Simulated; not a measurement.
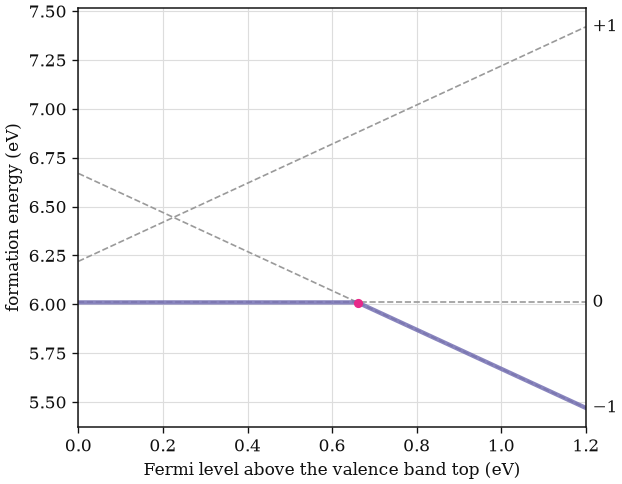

The plot gives the computed formation energy of each charge state against the Fermi level for substitution (removed Mo, added S) in MoS₂. The thick line follows the lowest charge state; the axis spans the host's computed gap.

The given structure:
```
CELL_PARAMETERS angstrom
3.14950 0.00000 0.00000
-1.57480 2.72760 0.00000
0.00000 0.00000 6.64570
ATOMIC_POSITIONS crystal
Mo 0.00000 0.00000 0.00000
S 0.33333 0.66667 0.23580
S 0.33333 0.66667 0.76420
```

Method: charge states of a point defect in a periodic supercell, each relaxed, energies over the elements' standard states with the Fermi level at the host's valence band top, point-charge and potential alignment terms added, no band filling term, levels over that top; plane waves with PAW datasets; energies extrapolated to zero smearing. Level: PBE with D3(BJ), allowed.

```json
{"setting": "host atoms in supercell", "value": "36"}
{"setting": "wave cutoff", "value": "420 eV"}
{"setting": "k mesh", "value": "2×2×2"}
{"setting": "occupations", "value": "Gaussian"}
{"setting": "smearing width", "value": "0.01 eV"}
{"setting": "k shift", "value": "(0.5, 0.5, 0.5) (mesh steps)"}
{"setting": "start displacement", "value": "0.05 Å"}
{"setting": "defect kind", "value": "substitution"}
{"setting": "removed element", "value": "Mo"}
{"setting": "added element", "value": "S"}
{"setting": "defect place", "value": "(0, 0, 0) (fraction of the host cell vector)"}
{"setting": "host gap", "value": "1.2 eV"}
{"setting": "static dielectric xx yy zz", "value": "(14.12, 14.12, 4.7)"}
```

Q: At which Fermi levels does the stable charge change?

A: The stable charge changes at 0.66 eV (0/−1) above the valence band top.

Q: Which charge is stable in p-type, intrinsic and n-type conditions?

A: The lowest state is 0 at the valence band top, 0 at mid-gap and −1 at the conduction band bottom, 1.20 eV higher.

Q: What is the formation energy at mid-gap?

A: With the Fermi level at mid-gap the formation energy is 6.0 eV against the elements' standard states.

Keep in mind: a crossing between the sampled k points may be missed; charged cell in a neutralising background; coarse k mesh; fractional moment from partly filled bands; narrow smearing for a metal; random start near the defect, other minima possible; small supercell.

Wall-clock times with 36 atoms in the input: PBE+D3(BJ) single point, 5.1 s on 4 threads of AMD EPYC 9R45 (Zen 5); PBE+D3(BJ) relaxation (3 runs), 8.2 to 8.9 min each on 4 threads of Intel Xeon at 2.5 GHz (Skylake/Cascade Lake). Launch command: `dft run input.yaml --threads 4 --pin off --max-ram 10240MiB --backend cpu --events-out ev --progress --plain --runs-dir out`. Each time covers all that its run computed. The machines were shared with other jobs. The program was a development build.
